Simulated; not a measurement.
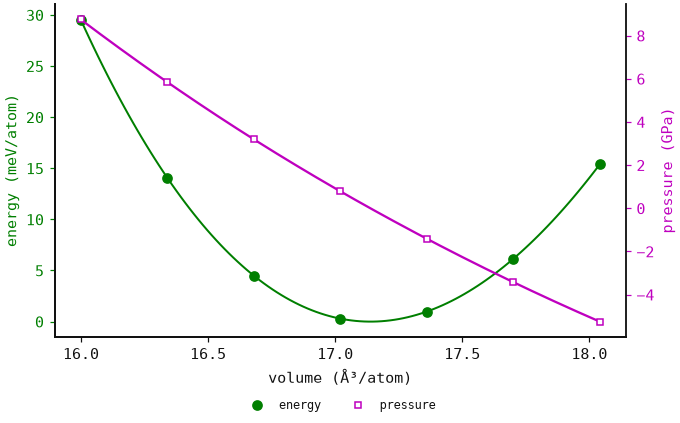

Plotted: energy and pressure against volume for Ti, space group P6/mmm (No. 191).

Cell as given: a = 4.567 Å, b = 4.567 Å, c = 2.826 Å, α = 90.00°, β = 90.00°, γ = 120.00°; 3 atoms.

Calculation: all-electron LAPW DFT, no spin polarisation; energies at scaled volumes of the given cell, shape and fractions fixed, counted from the fit's minimum, third-order Birch-Murnaghan fit. Level: PBE.

```csv
setting,value
k mesh,7×7×9
occupations,Fermi–Dirac
smearing width,0.05 eV
potentials,"all electron LAPW, scalar relativistic"
program settings,basis error eV/atom 0.001
```

The numbers behind the figure:

```tsv
volume (Å³/atom)	energy (meV/atom)	pressure (GPa)
16.00	29.55	8.75
16.34	14.08	5.85
16.68	4.50	3.20
17.02	0.30	0.79
17.36	0.98	-1.41
17.70	6.15	-3.42
18.04	15.39	-5.25
```

Keep in mind: the atomic fractions, and in a volume scan the shape, are frozen while scaling, which makes layered, chain and framework solids too stiff.

The PBE equation of state behind this (3 atoms in its input) took 3.3 min on 2 threads of Intel Xeon at 2.5 GHz (Skylake/Cascade Lake). The host was shared with other jobs. The program was a development build.
